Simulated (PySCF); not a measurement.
**SiH3F: G0W0 calculation**

- system: SiH3F (5 atoms in the cell)
- method: Kohn-Sham DFT of a periodic cell in Gaussian orbitals, PBE0, cc-pvdz (all-electron), G0W0, no spin polarisation (PySCF 2.14.0)

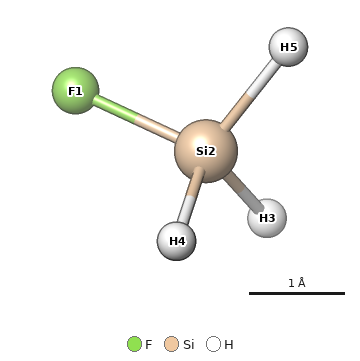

Fig. 1: The input geometry (ball-and-stick view of the molecule without its box, seen at a tilt; atoms are numbered from 1 in the order of the input). An atom can appear more than once, as a periodic image. Bond lengths as drawn: F–Si 1.60 Å and H–Si 1.48 Å.

Input file
```python
import json
import numpy as np
from pyscf.pbc import gto, scf, dft, df

cell = gto.Cell()
cell.basis = 'cc-pvdz'
cell.fromfile('SiH3F.xyz')
cell.exp_to_discard = 0
cell.precision = 1e-08
cell.max_memory = 2520  # MB
cell.verbose = 4
cell.build()

res = {}
kpts = cell.make_kpts([1, 1, 1])
mf = dft.KRKS(cell, kpts, xc='pbe0', exxdiv='ewald')
mf = mf.density_fit()
mf.with_df._cderi = 'cderi.h5'  # three-centre integrals saved by an earlier run on this cell, basis and mesh
mf.conv_tol = 1e-08
mf.max_cycle = 60

mf.kernel()
res.update(converged=bool(mf.converged), e_tot=mf.e_tot, nelec=cell.nelectron, nao=cell.nao, mesh=list(map(int, cell.mesh)), a=cell.lattice_vectors().tolist(), coords=cell.atom_coords().tolist(),
           mo_energy=[np.real(x).tolist() for x in mf.mo_energy], mo_occ=[np.real(x).tolist() for x in mf.mo_occ])
import h5py
print('fit functions by k pair:', sorted({v['0'].shape[0] for v in h5py.File(mf.with_df._cderi)['j3c'].values()}))
res.update(kpts=cell.get_scaled_kpts(kpts).tolist())
res['parts'] = {k: float(np.real(v)) for k, v in mf.scf_summary.items() if np.isscalar(v)}
json.dump(res, open('results.json', 'w'))
if not mf.converged:
    raise SystemExit('SCF not converged')

print('levels (eV)')
for i, kp in enumerate(res['kpts'][:40]):
    print('k %7.4f %7.4f %7.4f  ' % tuple(kp), ' '.join('%.3f' % (x * 27.211386) for x in res['mo_energy'][i][:18]))

# Mulliken populations
dm, s = np.asarray(mf.make_rdm1()), np.asarray(mf.get_ovlp())
sites = cell.aoslice_by_atom()[:, 2:]
tot = np.einsum('kij,kji->i', dm, s).real / len(kpts)
res['mulliken'] = [cell.atom_charge(i) - tot[a0:a1].sum() for i, (a0, a1) in enumerate(sites)]
print('Mulliken charges', np.round(res['mulliken'], 5))

from pyscf.pbc.gw.krgw_ac import KRGWAC
gw = KRGWAC(mf, frozen=6)
gw.fc = True
orbs = list(range(10, 16))
gw.kernel(orbs=orbs)
res['orbs'] = orbs
res['qp'] = np.asarray(gw.mo_energy).real.tolist()
res['done'] = True
json.dump(res, open('results.json', 'w'))
```

File SiH3F.xyz
```
5
Lattice="12.0000000000 0.0000000000 0.0000000000 0.0000000000 12.0000000000 0.0000000000 0.0000000000 0.0000000000 12.0000000000" Properties=species:S:1:pos:R:3 pbc="T T T"
F      4.9354500000      6.1960500000      7.1848500000
Si     6.2533500000      6.0139500000      6.2961500400
H      5.8422500400      5.8406499600      4.8831500400
H      6.9786500400      4.8153500400      6.7784499600
H      7.0905500400      7.2266499600      6.4502499600
```

Run on 2 threads of Arm Neoverse V2, 112 GiB of memory available, shared host.

Command:
```bash
OMP_NUM_THREADS=2 python -u run.py > log
```

The program's output
```
Discarded 0 diffused primitive functions, 0 contracted functions

******** <class 'pyscf.pbc.dft.krks.KRKS'> ********
method = KRKS
initial guess = minao
damping factor = 0
level_shift factor = 0
DIIS = <class 'pyscf.scf.diis.CDIIS'>
diis_start_cycle = 1
diis_space = 8
diis_damp = 0
SCF conv_tol = 1e-08
SCF conv_tol_grad = None
SCF max_cycles = 60
direct_scf = True
direct_scf_tol = 1e-13

******** PBC SCF flags ********
N kpts = 1
Exchange divergence treatment (exxdiv) = ewald
    madelung (= occupied orbital energy shift) = 0.12511943056182773
    Total energy shift due to Ewald probe charge = -1/2 * Nelec*madelung = -1.6265525973
DF object = <pyscf.pbc.df.df.GDF object>
XC functionals = pbe0
small_rho_cutoff = 0
radial grids:
    Treutler-Ahlrichs [JCP 102, 346 (1995); DOI:10.1063/1.469408] (M4) radial grids

becke partition: Becke, JCP 88, 2547 (1988); DOI:10.1063/1.454033
pruning grids: <function nwchem_prune>
grids dens level: 3
symmetrized grids: False
atomic radii adjust function: <function treutler_atomic_radii_adjust>
Set gradient conv threshold to 0.0001

******** <class 'pyscf.pbc.df.rsdf_builder._RSNucBuilder'> ********
mesh = [43 43 43] (79507 PWs)
ke_cutoff = 16.92809565338868
omega = 0.5174598520920043
exclude_d_aux = False
exclude_dd_block = True
j2c_eig_always = False
has_long_range = True
tot grids = 62866
cell vol = 11661.122  sum(weights) = 11675.9601
nelec by numeric integration = 26.000003850156453
init E= -391.00118732031
  HOMO = -0.351955090585  LUMO = -0.0177536280257  gap/eV = 9.09409
nelec by numeric integration = 26.00000075427635
cycle= 1 E= -390.905061509391  delta_E= 0.0961  |g|= 0.512  |ddm|= 1.58
  HOMO = -0.286048347516  LUMO = 0.0170895089918  gap/eV = 8.24880
nelec by numeric integration = 26.000000750135683
cycle= 2 E= -390.84414834086  delta_E= 0.0609  |g|= 0.806  |ddm|= 0.847
  HOMO = -0.347234856265  LUMO = 0.0180262796764  gap/eV = 9.93926
nelec by numeric integration = 26.000000534641238
cycle= 3 E= -390.950087388819  delta_E= -0.106  |g|= 0.0224  |ddm|= 0.525
  HOMO = -0.345759361172  LUMO = 0.0212013269105  gap/eV = 9.98551
nelec by numeric integration = 26.000000508841254
cycle= 4 E= -390.950197727101  delta_E= -0.00011  |g|= 0.00587  |ddm|= 0.0284
  HOMO = -0.346759746415  LUMO = 0.0202962837413  gap/eV = 9.98810
nelec by numeric integration = 26.000000509124327
cycle= 5 E= -390.950206850671  delta_E= -9.12e-06  |g|= 0.000487  |ddm|= 0.00721
  HOMO = -0.346600008454  LUMO = 0.0204320740362  gap/eV = 9.98745
nelec by numeric integration = 26.000000508565325
cycle= 6 E= -390.950206933832  delta_E= -8.32e-08  |g|= 7.84e-05  |ddm|= 0.000722
  HOMO = -0.346616875999  LUMO = 0.0204156288375  gap/eV = 9.98746
nelec by numeric integration = 26.000000508391317
cycle= 7 E= -390.950206935583  delta_E= -1.75e-09  |g|= 1.28e-05  |ddm|= 8.23e-05
  HOMO = -0.346616999373  LUMO = 0.0204160477893  gap/eV = 9.98748
```

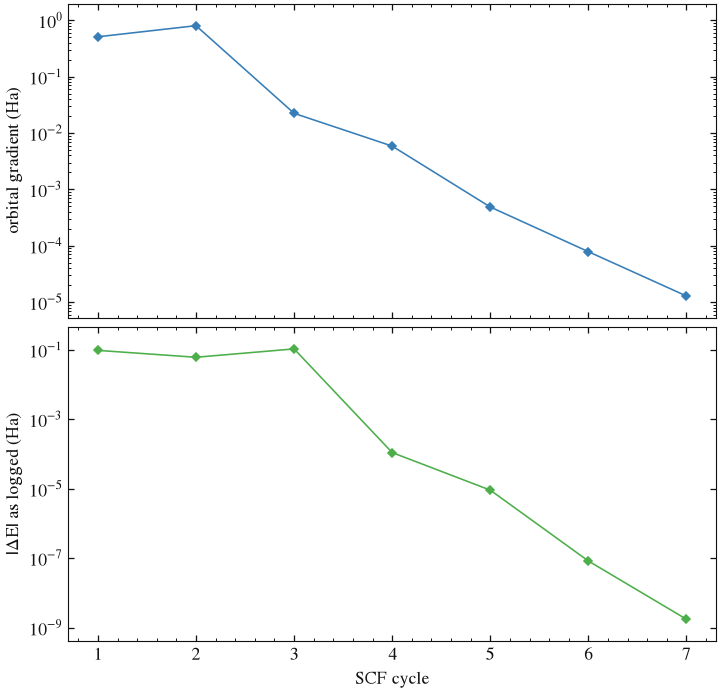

Fig. 2: Convergence of the self-consistent field: orbital gradient and size of the energy change against the SCF cycle. The residual falls almost steadily, with no more than small rises.

```
nelec by numeric integration = 26.000000508390656
Extra cycle  E= -390.950206935585  delta_E= -2.33e-12  |g|= 1.4e-05  |ddm|= 1.65e-05
converged SCF energy = -390.950206935585
fit functions by k pair: [251]
levels (eV)
k  0.0000  0.0000  0.0000   -1804.126 -673.777 -146.105 -100.841 -100.723 -100.723 -32.872 -15.593 -12.387 -12.229 -12.229 -9.432 -9.432 0.556 2.361 2.362 2.664 7.486
Mulliken charges [-0.32626  0.53201 -0.06856 -0.0686  -0.06859]

******** <class 'pyscf.pbc.gw.krgw_ac.KRGWAC'> ********
method = KRGWAC
GW nocc = 7, nvir = 34, nkpts = 1
frozen orbitals = 6
orbital list = [10, 11, 12, 13, 14, 15]
off-diagonal self-energy = False
GW density matrix = False
density-fitting for exchange = False
outcore for self-energy= False
finite size corrections = True
grids for finite size corrections = False
broadening parameter = 5.000e-03
number of grids = 100
analytic continuation method = pade
imaginary frequency cutoff = 5.0
Pade points = 18
Pade step ratio = 0.667
use perturbative linearized QP eqn = False
QPE max iter = 100
QPE tolerance = 1.0e-06

WARN: GW QP energies may not be sorted from min to max
```

Summary

```csv
quantity,value
outcome,converged
electrons in bands,26
free energy,−10638.2971 eV
total energy,−10638.2971 eV
quasiparticle gap,15.02 eV
Fermi energy,−9.432 eV
gap on the k-point mesh,9.99 eV
wall time,9.2 s (CPU time 15 s)
peak memory,1.5 GiB
```

Remarks

Notes on the run: GW QP energies may not be sorted from min to max. Points of doubt noted for this run: small mesh and basis.
